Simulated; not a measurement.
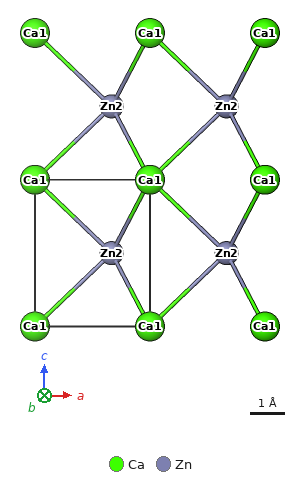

A scan of solid CaZn (P-6m2): the ratio of the cell's length along z to its lengths across, counted as 1 for the reference, is changed at fixed volume (a c/a path), with the atoms kept at their fractional coordinates. x, y and z are the Cartesian axes of the input. The picture shows the reference cell. The picture is a ball-and-stick view of the cell of the calculation, repeated 2 × 2 × 2 with one cell outlined, seen along the b axis.

The calculation used DFT PBE, scalar-relativistic, plane waves, PAW. Set-up: plane-wave cutoff 420 eV; k-point mesh 15 × 15 × 12; occupations gaussian; smearing width 0.15 eV; no spin polarisation. Energies (free energies at the smearing named) are counted from the cell as listed in its source, which wasn't relaxed.

```xyz
2
Lattice="3.9182 0.0000 0.0000 -1.9591 3.3932 0.0000 0.0000 0.0000 4.3306" Properties=species:S:1:pos:R:3 pbc="T T T"
Ca    0.0000    0.0000    0.0000
Zn    1.9591    1.1311    2.1653
```

Q: Give the energy at each point (the relative ratio: 0.85, 0.92, 0.96, 1.00, 1.05, 1.10, 1.20).

A:
| axial ratio over its reference value | E − E(ref) (meV/atom) |
| --- | --- |
| 0.85 | 11.2 |
| 0.92 | −0.4 |
| 0.96 | −1.6 |
| 1.00 | 0.0 |
| 1.05 | 5.1 |
| 1.10 | 14.3 |
| 1.20 | 43.7 |

Of the computed points the lowest is at the relative ratio 0.96, −1.6 meV/atom. The distortion keeps the space group P-6m2. At the relative ratio 1.20 the cell of the drawing goes a 3.918 → 3.687 Å, b 3.918 → 3.687 Å, c 4.331 → 4.890 Å.

As a plot:

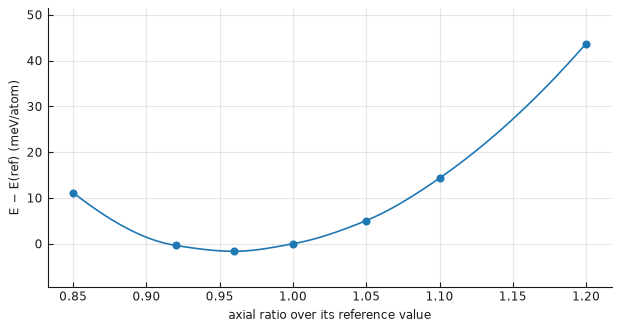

Timing: 7 of the runs behind this (PBE single point; inputs of 2 atoms) took 23 to 26 s of wall time each (median 25 s), on one thread (processor not recorded). The program was a development build.
